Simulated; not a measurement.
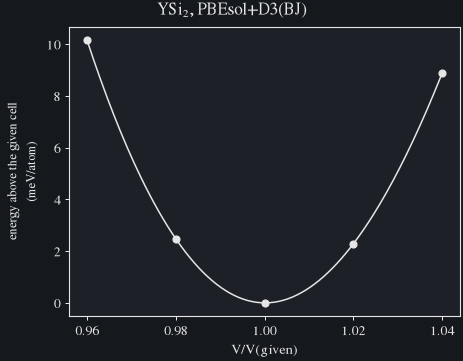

Plotted: energy above the given cell against V/V(given) for YSi₂, space group C2/c (No. 15).

Structure:
```yaml
crystal:
  lattice:
    - [2.76214, -2.76837, -0.00792]
    - [2.76214, 2.76837, -0.00792]
    - [-2.68064, 0.00000, 7.07493]
  atoms:
    - { symbol: Si, position: [0.04059, 0.79185, 0.58557] }
    - { symbol: Si, position: [0.95941, 0.20815, 0.41443] }
    - { symbol: Si, position: [0.20815, 0.95941, 0.91443] }
    - { symbol: Si, position: [0.79185, 0.04059, 0.08557] }
    - { symbol: Y, position: [0.62233, 0.37767, 0.75000] }
    - { symbol: Y, position: [0.37767, 0.62233, 0.25000] }
```

Method: plane-wave density functional theory, PAW datasets, Gaussian smearing 0.05 eV: equation of state, the given zero-pressure cell scaled in volume with shape and atoms relaxed. Level: PBEsol with D3(BJ), no spin polarisation. The state reached is without moments.

- exact exchange fraction: 0
- fraction rule: fixed
- exchange screening: 0 1/Å
- wave cutoff: 420 eV
- k mesh: 6×6×4

V(given) is 18.01 Å³/atom.

From this curve and the settings, what does the calculation give for the pressure at the same points?

The pressure falls from 4.66 GPa at V/V(given) 0.96 to −3.81 GPa at 1.04, and changes sign near 1.00.

```json
{"V/V(given)": "0.96", "pressure (GPa)": "4.66"}
{"V/V(given)": "0.98", "pressure (GPa)": "2.23"}
{"V/V(given)": "1.00", "pressure (GPa)": "0.01"}
{"V/V(given)": "1.02", "pressure (GPa)": "-2.01"}
{"V/V(given)": "1.04", "pressure (GPa)": "-3.81"}
```

Timing: 5 of the runs behind this (inputs of 6 atoms) needed 4.3 to 9 s of wall time each (median 6.2 s), on 4 threads of Arm Neoverse V2. Launch command: `dft run input.yaml --threads 4 --pin off --max-ram 8192MiB --backend cpu --events-out ev --progress --plain --runs-dir out`. The hosts were shared, and the program was a development build.
